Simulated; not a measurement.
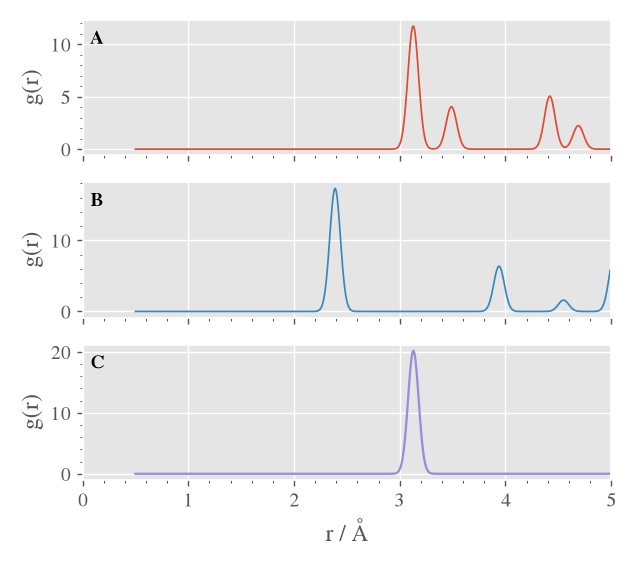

Element-resolved g(r), computed from the atomic positions of MoS₂, each distance broadened by a Gaussian of σ = 0.05 Å. Structure used: the end point of a relaxation at a target pressure of 1 GPa with the program, DFT PBEsol, scalar-relativistic, plane waves, PAW.

Space group P6_3/mmc (No. 194). a = 3.133 Å, b = 3.133 Å, c = 12.217 Å, α = 90.00°, β = 90.00°, γ = 120.00°
```json
{"atom": "Mo", "site": "2d", "symmetry": "-6m2", "x": "0.6667", "y": "0.3333", "z": "0.2500"}
{"atom": "S", "site": "4f", "symmetry": "3m.", "x": "0.6667", "y": "0.3333", "z": "0.6223"}
```

Question: The panels are unlabelled. Name the pair for each.

Answer: panel A is S–S (first distance 3.12–3.13 Å); panel B is Mo–S (first distance 2.39 Å); panel C is Mo–Mo (first distance 3.13 Å).

Question: Tabulate the first and second shells, merging distances less than 0.12 Å apart and averaging over sites.

Answer:
```json
{"pair": "S–S", "first shell (Å)": "3.12–3.13", "neighbours in it": "7 S per S", "second shell (Å)": "3.49", "neighbours in the second": "3"}
{"pair": "Mo–S", "first shell (Å)": "2.39", "neighbours in it": "6 S per Mo", "second shell (Å)": "3.94", "neighbours in the second": "6"}
{"pair": "Mo–Mo", "first shell (Å)": "3.13", "neighbours in it": "6 Mo per Mo", "second shell (Å)": "beyond the range", "neighbours in the second": "–"}
```

Run time: the run behind this (6 atoms in its input) needed 37 s (wall time) on one thread of Arm Neoverse V1, with a peak memory of 0.42 GiB. The command was `dft run input.yaml --threads 1 --pin off --max-ram 2560MiB --backend cpu --events-out ev --progress --plain --runs-dir out`. The host was shared, so the time is rough. The program was a development build.
